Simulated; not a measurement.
SiO₂: several calculations on one system

**1. Relaxation**

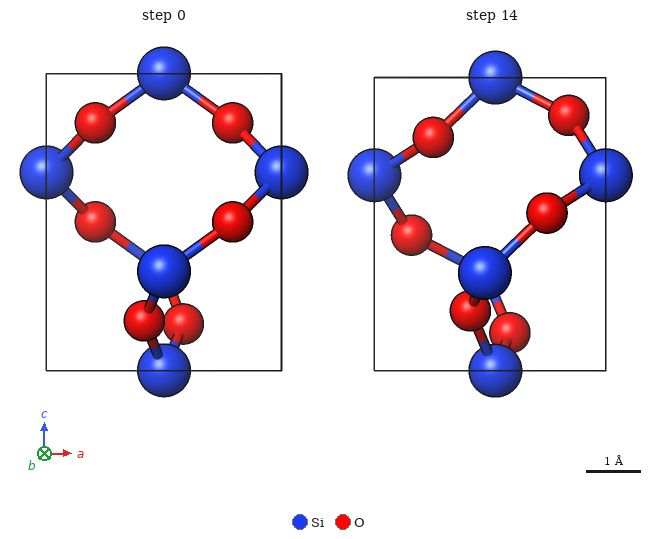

The structure of crystalline SiO2 (set up in P1) before (left) and after (right) a relaxation, at one scale.

The picture is a ball-and-stick view of the cell of the calculation, reduced to other axes, seen along the b axis. Lengths and directions refer to the drawn axes.

All numbers below come from an electronic-structure code, DFT PBE, scalar-relativistic, plane waves, PAW. (plane-wave cutoff 420 eV; k-point mesh 6 × 6 × 4; occupations gaussian; smearing width 0.05 eV; no spin polarisation; cell and atoms relaxed; force threshold 0.01 eV/Å; at most 80 steps)

### What changed between the two?

The largest moves relative to the cell, 0.32 Å, are those of O atoms. By element the largest moves are O 0.32 Å, Si 0.11 Å. Cell: a = b 5.105 → 5.027 Å (−1.5 %), c 5.585 → 5.514 Å (−1.3 %). Volume −4.3 %. Some distances before and after: O–Si 1.586 → 1.625 Å, O–Si 1.657 → 1.628 Å, O–Si 1.623 → 1.628 Å. Bond angles that change, for instance: Si–O–Si 153.6° → 147.0°, O–Si–O 111.7° → 109.3°. The space group (tolerance 0.01 Å) goes from P1 (No. 1) to P3_121 (No. 152). The energy falls by 8.4 meV per atom in 11 accepted moves (14 points after the start). Largest force component: 1.5 eV/Å at the start, 0.0014 eV/Å at the end. Pressure: 0.21 GPa at the start and −0.03 GPa at the end. The line search rejected the trial step at point 9 of the run, counted from 0. The SCF was repeated twice at an unchanged geometry on a basis and grid sized afresh for the cell, which shifted the energy by 1.5 meV per atom at most. The run took 2.8 min on 2 threads of AMD EPYC 7B13 (Zen 3), on a shared host, peak memory 0.57 GiB.

**2. Relaxation**

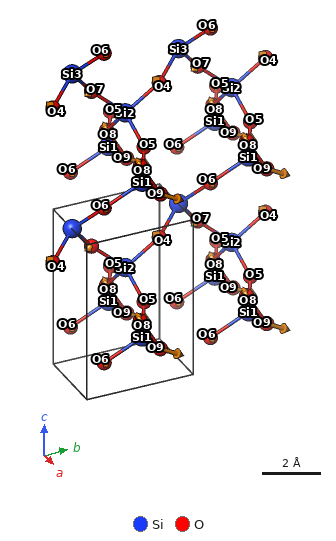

A relaxation of crystalline SiO$_{2}$ (set up in P1). The starting structure is drawn; orange arrows show the displacements (the part carried along by the change of the cell is left out), at their true length.

Style: ball-and-stick. Shown: the cell of the calculation, repeated 1 × 2 × 2 with one cell outlined, slightly off an axis.

Computed with DFT PBE, scalar-relativistic, plane waves, PAW. (plane-wave cutoff 420 eV; k-point mesh 6 × 6 × 4; occupations gaussian; smearing width 0.05 eV; no spin polarisation; cell and atoms relaxed; force threshold 0.01 eV/Å; at most 80 steps)

> Describe the change and its energy.

O9 moves most relative to the cell: 1.07 Å roughly along [1 3 −1]. Largest moves by element: O 1.07 Å, Si 0.21 Å. The volume changes by −4.3 %, with a 5.105 → 5.026 Å (−1.5 %), b 5.105 → 5.027 Å (−1.5 %), c 5.585 → 5.513 Å (−1.3 %). Some distances before and after: O8–O9 1.501 → 2.675 Å, Si3–O9 2.430 → 1.628 Å, Si1–O9 0.979 → 1.625 Å. New bonds form, among them: Si3–O9 (2.43 → 1.63 Å). Among the angles between lasting bonds that change: O8–Si1–O9 65.1° → 110.6°, O5–Si1–O9 134.7° → 108.1°, Si1–O5–Si2 153.6° → 147.0°. The space group (tolerance 0.01 Å) goes from P1 (No. 1) to P3_121 (No. 152). Over 11 accepted moves (14 points after the start) the energy falls by 4119 meV per atom. The largest force component goes from 130 to 0.0013 eV/Å. The pressure goes from 76.27 to −0.04 GPa. The line search rejected the trial step at point 9 of the run, counted from 0. The SCF was repeated twice at an unchanged geometry on a basis and grid sized afresh for the cell, which shifted the energy by 1.5 meV per atom at most.

**3. Scan**

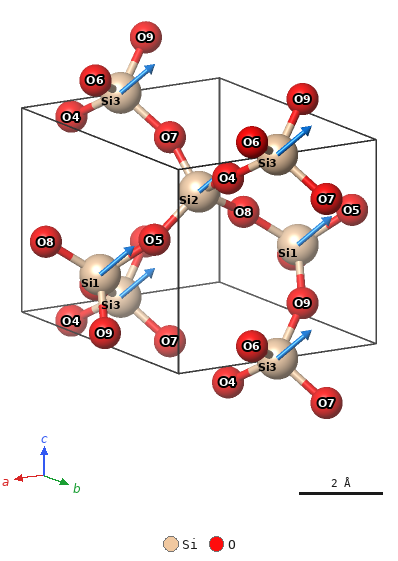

A crystal of SiO$_{2}$ (P6_422): the whole Si sublattice is shifted rigidly, towards the nearest copy of atom 2 (Si) at 3.144 Å, all else fixed. The picture shows the reference cell. The blue arrows give the direction of positive displacement. The picture is a ball-and-stick view of the cell of the calculation, seen from a free direction.

Method: DFT PBEsol, scalar-relativistic, plane waves, PAW. Set-up: plane-wave cutoff 420 eV; k-point mesh 6 × 6 × 4; occupations gaussian; smearing width 0.05 eV; no spin polarisation. Energies (free energies at the smearing named) are counted from the relaxed crystal.

Input file:
```yaml
crystal:
  lattice:
    - [5.0802227344, 0.0, 0.0]
    - [-2.5401113672, 4.3996019449, 0.0]
    - [0.0, 0.0, 5.5583697557]
  atoms:
    - { symbol: Si, position: [0.0, 0.5, 0.3333333333] }
    - { symbol: Si, position: [0.5, 0.5, 0.6666666667] }
    - { symbol: Si, position: [0.5, 0.0, 0.0] }
    - { symbol: O, position: [0.5845091965, 0.7922545982, 0.8333333333] }
    - { symbol: O, position: [0.7922545982, 0.5845091965, 0.5] }
    - { symbol: O, position: [0.7922545982, 0.2077454018, 0.1666666667] }
    - { symbol: O, position: [0.4154908035, 0.2077454018, 0.8333333333] }
    - { symbol: O, position: [0.2077454018, 0.4154908035, 0.5] }
    - { symbol: O, position: [0.2077454018, 0.7922545982, 0.1666666667] }
basis:
  ecutwfc: 420
kpoints:
  mp_grid: { grid: [6, 6, 4] }
hamiltonian:
  xc: pbesol
scf:
  occupations: { method: gaussian, width: 0.05 }
output:
  forces: true
  stress: true
  eigenvalues: true
  write_density: true
  write_potential: true
  elf: true
  volumetric_format: npy
```

Launched with:
```bash
dft run input.yaml --threads 2 --pin off --max-ram 5120MiB --backend cpu --events-out ev --progress --plain --runs-dir out
```

> Give the energy at each point (the displacement: −0.1000, −0.0750, −0.0500, −0.0250, 0.0000, 0.0125, 0.0250, 0.0375, 0.0500, 0.0625, 0.0750, 0.0875, 0.1000 Å).

```
displacement (Å)  ΔE (meV/cell)
         −0.1000            513
         −0.0750            286
         −0.0500            127
         −0.0250             32
          0.0000              0
          0.0125              8
          0.0250             32
          0.0375             71
          0.0500            127
          0.0625            198
          0.0750            286
          0.0875            391
          0.1000            513
```

Points that are alike by symmetry were computed once.

Of the computed points the lowest is at the displacement 0.00 Å, 0 meV/cell. The curvature at zero is about 100 eV/Å² per cell. The well is symmetric. At the highest point the shortest interatomic distance is 1.52 Å, against 1.61 Å in the reference. The distortion takes the space group from P6_422 to P1.

As a plot (hollow markers are points alike by symmetry):

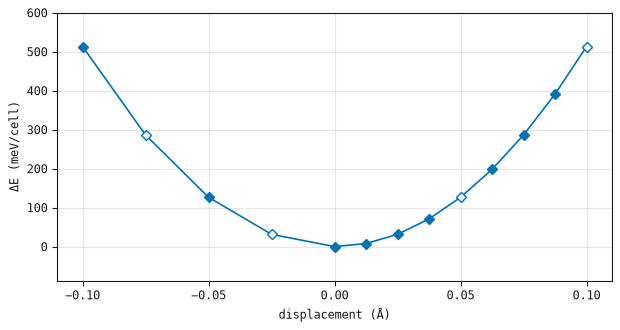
